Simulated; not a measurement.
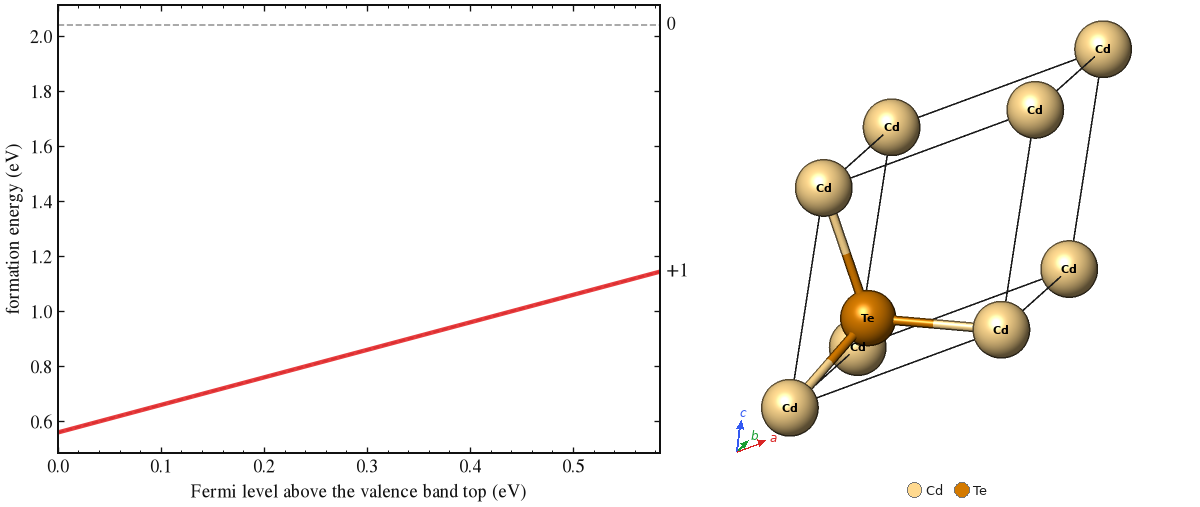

Caption: Formation energy of each charge state against the Fermi level for interstitial (added Cu) in CdTe. The thick line follows the lowest charge state; the axis spans the host's computed gap. The cell is drawn beside the plot.

Of the charges run, +1 is the lowest at every Fermi level in the gap, so no transition level between them lies inside it. Of the charges run, the lowest is +1 at the valence band top, +1 at mid-gap and +1 at the conduction band bottom, 0.58 eV higher. With the Fermi level at mid-gap the formation energy is 0.9 eV against the elements' standard states.

Method: charge states of a point defect in a periodic supercell, each relaxed, energies over the elements' standard states with the Fermi level at the host's valence band top, point-charge and potential alignment terms added, no band filling term, levels over that top; plane waves with PAW datasets; energies extrapolated to zero smearing. Level: PBE, allowed.

| setting | value |
| --- | --- |
| host atoms in supercell | 32 |
| wave cutoff | 420 eV |
| k mesh | 2×2×2 |
| occupations | Gaussian |
| smearing width | 0.01 eV |
| k shift | (0.5, 0.5, 0.5) (mesh steps) |
| start displacement | 0.06 Å |
| defect kind | interstitial |
| removed element | none |
| added element | Cu |
| defect place | (0.5, 0.5, 0.5) (fraction of the host cell vector) |
| host gap | 0.584 eV |
| static dielectric xx yy zz | (12.6, 12.6, 12.6) |

Cell as given: a = 4.680 Å, b = 4.680 Å, c = 4.680 Å, α = 60.00°, β = 60.00°, γ = 60.00°; 2 atoms.

Note: charged cell in a neutralising background; coarse k mesh; fractional moment from partly filled bands; narrow smearing for a metal; potential alignment in doubt; random start near the defect, other minima possible; small supercell; starting moments lost.

Wall time of the runs: PBE single point (32 atoms), 12 s on 4 threads of Intel Xeon 6975P-C (Granite Rapids); PBE relaxation (2 runs, 33 atoms), 15 to 21 min each on 4 threads of Arm Neoverse V1. Launch command: `dft run input.yaml --threads 4 --pin off --max-ram 10240MiB --backend cpu --events-out ev --progress --plain --runs-dir out`. This isn't a like-for-like benchmark. The machines were shared, and the program was a development build.
